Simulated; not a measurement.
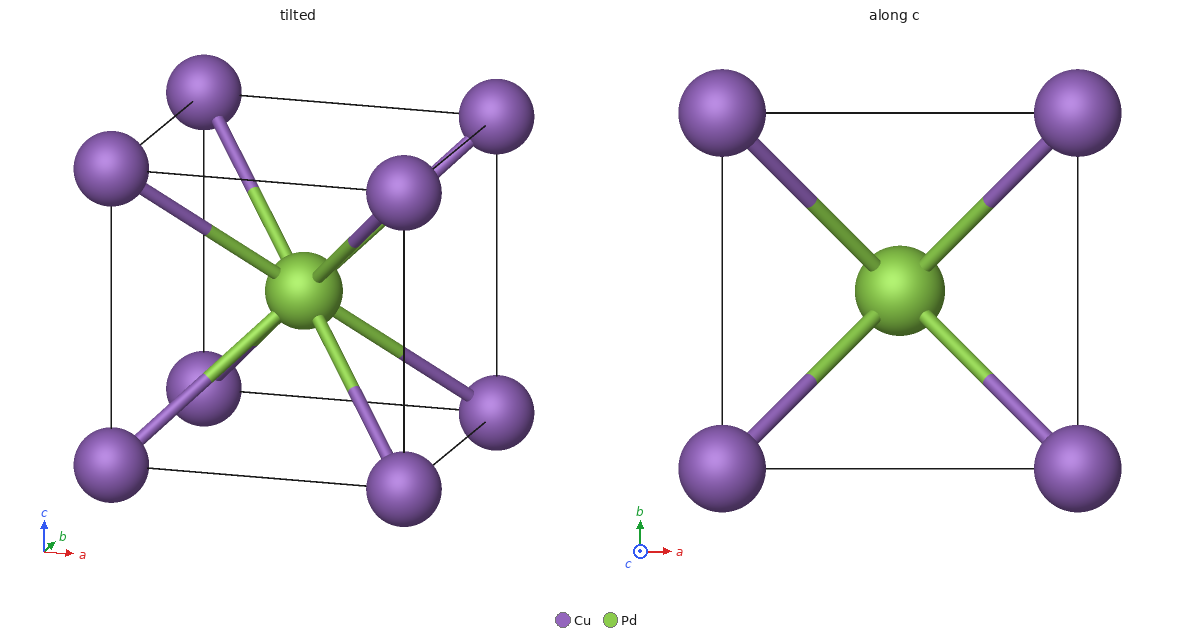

Ball-and-stick drawing of the structure, looking slightly off an axis and along the c axis. One conventional unit cell is framed, with atoms on its boundary repeated. Cell: a = 3.01 Å, b = 3.01 Å, c = 3.01 Å, α = 90.00°, β = 90.00°, γ = 90.00°.

The model was built from a structure as deposited in the Crystallography Open Database. Earlier steps of the study may have refined or changed the cell and positions. A calculation with the program used it as input.

What can be read from this drawing?

Its composition is CuPd. Space group Pm-3m (No. 221), lattice primitive cubic. It belongs to the family called caesium chloride (CsCl, B2) type. Atoms per cell: 2 (1 Cu, 1 Pd). Cu is linked to eight Pd in a cubic arrangement at about 2.6 Å. Each Pd has eight Cu in a cubic arrangement at about 2.6 Å. Some metal-metal contacts may not be counted. The bonds build a three-dimensional framework.

Level of theory: DFT PBE, scalar-relativistic, plane waves, PAW. Settings were wavefunction cutoff 420 eV, 14×14×14 k-mesh, Gaussian smearing of 0.1 eV, no spin polarisation.

What is the band gap, if any?

No gap: in this calculation bands cross the Fermi level.

How charged are the atoms, by the Bader scheme?

Cu +0.24 e; Pd -0.24 e.

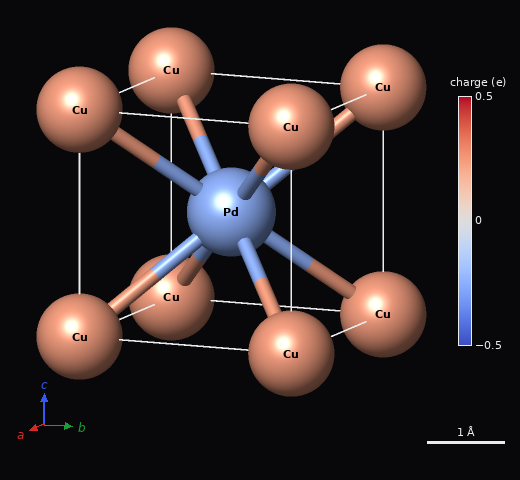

The atoms coloured by those charges. The run's cell of 2 atoms is drawn.

Is this the optimised geometry for these settings?

Yes. All forces vanish to within 0.01 eV/Å. The pressure is 0.0 GPa, close to zero.

Cost: the PBE single point behind this (2 atoms in its input) took 25 s of wall time on one thread (processor not recorded). Launch command: `dft run input.yaml --threads 1 --pin off --max-ram 2560MiB --backend cpu --events-out ev --progress --plain --runs-dir out`. The program was a development build.
